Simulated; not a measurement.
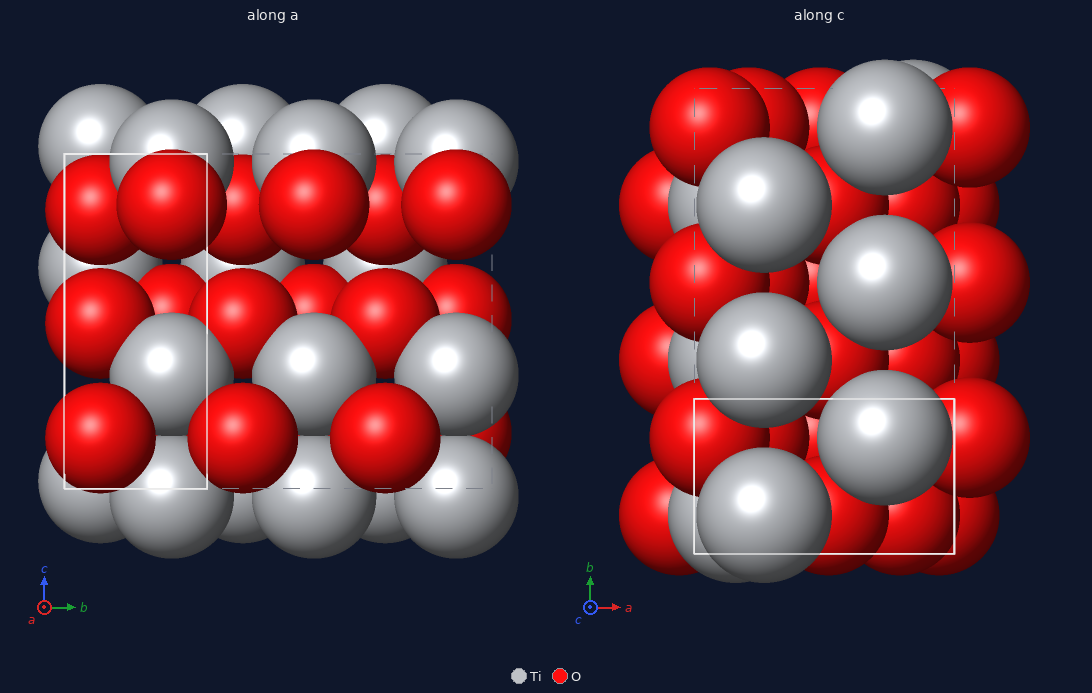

A space-filling rendering, viewed along the a axis and along the c axis. The picture spans 1×3×1 cells, one conventional unit cell being drawn with solid lines.

Ti$_{2}$O$_{3}$, space group P2_1/m (No. 11), a = 4.90 Å, b = 2.86 Å, c = 6.87 Å, α = 90.00°, β = 101.90°, γ = 90.00°.

The calculation used DFT r2SCAN, scalar-relativistic, plane waves, PAW, with plane waves up to 500 eV, k-points about 0.18 Å⁻¹ apart, Gaussian smearing of 0.03 eV, no spin polarisation.

What does the calculation say: metal or gapped?

Answer. A semiconductor at this level, with a gap of 0.42 eV on the k-mesh (the true edges may lie between mesh points, so the gap can be somewhat smaller).

What is the pressure at this volume?

Answer. The computed pressure is 47.0 GPa (compressed: it would expand). The stress isn't hydrostatic: its largest component is 49.8 GPa in size.

It derives from a structure listed in the Materials Project. The cell was then strained or its atoms displaced on purpose. A calculation with the program used it as input.

At this level of theory the run's own cell isn't at rest (compressed, at 47 GPa and forces up to 2.9 eV/Å), so its distances can differ from those at equilibrium, the more so the softer the solid.

The r2SCAN single point behind this (10 atoms in its input) took 40 s (wall time) on 2 threads of Intel Xeon 6975P-C (Granite Rapids), with a peak memory of 1.2 GiB. Launch command: `dft run input.yaml --threads 2 --pin off --max-ram 5120MiB --backend cpu --events-out ev --progress --plain --runs-dir out`. The host was shared, so the time is rough. The program was a development build.
